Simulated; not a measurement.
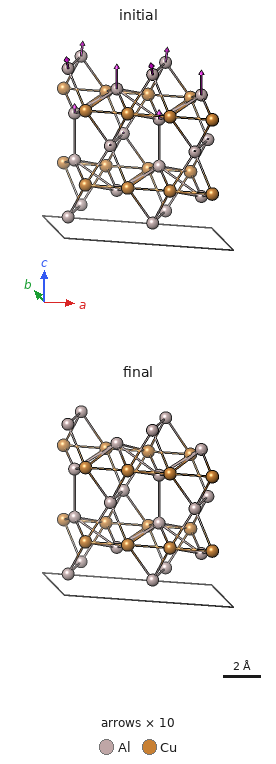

The structure of a slab of composition Al$_{5}$Cu$_{2}$ (cut from the I4/mcm phase) before (top) and after (bottom) a constrained relaxation, at one scale. The purple arrows give the displacements, 10 times their true length.

A ball-and-stick model of the 2 × 1 repeat of the cell, outlined in the plane, without the vacuum, seen slightly off an axis.

Case: clean slab, lower half held. The slab is the (1 1 0) face of Al2Cu. 6 atoms are held fixed.

The calculation used DFT PBE+D3(BJ), scalar-relativistic, plane waves, PAW.

Input
```yaml
crystal:
  lattice:
    - [4.8103827287, 0.0, 0.0]
    - [-2.4051913644, 4.2174816835, 0.0]
    - [0.0, 0.0, 25.4349633669]
  atoms:
    - { symbol: Al, position: [0.4082048455, 0.816409691, 0.3341856592] }
    - { symbol: Al, position: [0.0917951545, 0.183590309, 0.3341856592] }
    - { symbol: Al, position: [0.75, 0.5, 0.3866509235] }
    - { symbol: Cu, position: [0.75, 0.0, 0.4170928296] }
    - { symbol: Cu, position: [0.25, 0.0, 0.4170928296] }
    - { symbol: Al, position: [0.25, 0.5, 0.4475347357] }
    - { symbol: Al, position: [0.9082048455, 0.816409691, 0.5] }
    - { symbol: Al, position: [0.5917951545, 0.183590309, 0.5] }
    - { symbol: Al, position: [0.25, 0.5, 0.5524652643] }
    - { symbol: Cu, position: [0.25, 0.0, 0.5829071704] }
    - { symbol: Cu, position: [0.75, 0.0, 0.5829071704] }
    - { symbol: Al, position: [0.75, 0.5, 0.6133490765] }
    - { symbol: Al, position: [0.4082048455, 0.816409691, 0.6658143408] }
    - { symbol: Al, position: [0.0917951545, 0.183590309, 0.6658143408] }
basis:
  ecutwfc: 420
kpoints:
  mp_grid: { grid: [7, 7, 1] }
hamiltonian:
  xc: pbe
  dispersion: d3bj
scf:
  occupations: { method: gaussian, width: 0.1 }
output:
  forces: true
  eigenvalues: true
  write_density: true
  write_potential: true
  elf: true
  volumetric_format: npy
relax:
  adjacent_minimum: "off"
  f_tol: 0.03
  max_steps: 70
  constraints: [{ sites: [0, 1, 2, 3, 4, 5] }]
efield:
  axis: 3
  dipole_correction: true
  ramp_width: 0.04
```

Launched with:
```bash
dft run input.yaml --threads 2 --pin off --max-ram 5120MiB --backend cpu --events-out ev --progress --plain --runs-dir out
```

Summarise the run.

Answer. The energy falls by 36.5 meV per cell of the calculation in 3 geometry steps. Largest force component left free by the constraints: 0.23 eV/Å at the start, 0.0097 eV/Å at the end. The largest move is that of Al12, 0.15 Å along the normal (+c). By element the largest moves are Al 0.15 Å, Cu 0.01 Å. The cell doesn't change. Among the contacts that change: Al13–Al14 2.669 → 2.748 Å, Al6–Al9 2.669 → 2.728 Å, Cu10–Al13 2.548 → 2.599 Å, Al9–Al12 2.861 → 2.909 Å. Among the angles between lasting bonds that change: Cu10–Al12–Cu10 144.6° → 138.7°, Cu10–Al12–Cu11 111.7° → 108.7°, Al9–Al12–Al9 114.4° → 111.6°. Cost: 2.4 min on 2 threads of Intel(R) Xeon(R) Platinum 8488C (Sapphire Rapids), on a shared host, peak memory 1.1 GiB.
